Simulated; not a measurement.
System: LuPO4, space group I4_1/amd, 12 atoms in the primitive cell, relaxed with r2SCAN.

Space group I4_1/amd:1 (No. 141). a = 6.796 Å, b = 6.796 Å, c = 5.954 Å, α = 90.00°, β = 90.00°, γ = 90.00°
```tsv
atom	site	symmetry	x	y	z
Lu	4a	-4m2	0.0000	0.0000	0.0000
P	4b	-4m2	0.5000	0.0000	0.2500
O	16h	.m.	0.0000	0.1766	0.3379
```

Computed with an electronic-structure code: PBE, built-in PAW set, no spin polarisation, no spin-orbit coupling, 6×6×6 k mesh, 420 eV cutoff, Fermi-Dirac smearing of 0.02 eV.

Predict the main features of the density of states.

There is a gap; over the k points computed it is 6.14 eV (direct to within 0.02 eV). Within the window shown, the tallest peak of the filled states lies 1.8 eV under the valence-band top, at about 42 states per eV and cell.

Spin-orbit coupling is left out, which matters for Lu. LDA, GGA and most meta-GGA functionals understate gaps. Semilocal functionals put the filled 4f levels of Lu too high. The cell is at 6 GPa in this functional. The cell comes from a database of computed structures, and whether it is the stable form of this composition wasn't checked.

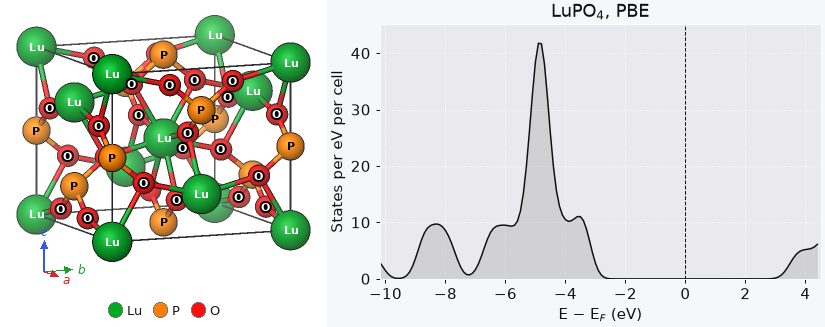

Density of states, beside the structure. Energies are counted from the Fermi level. The DOS curve is built from the levels of the k mesh with Gaussians 0.55 eV wide, which also blur the band edges; ripples of that width can come from the mesh.

Timing: the PBE band structure behind this (12 atoms in its input) took 5.2 s on one NVIDIA H100 GPU, with 2 threads of AMD EPYC 7R13 (Zen 3). The host was shared, so the time is rough. The program was a development build.
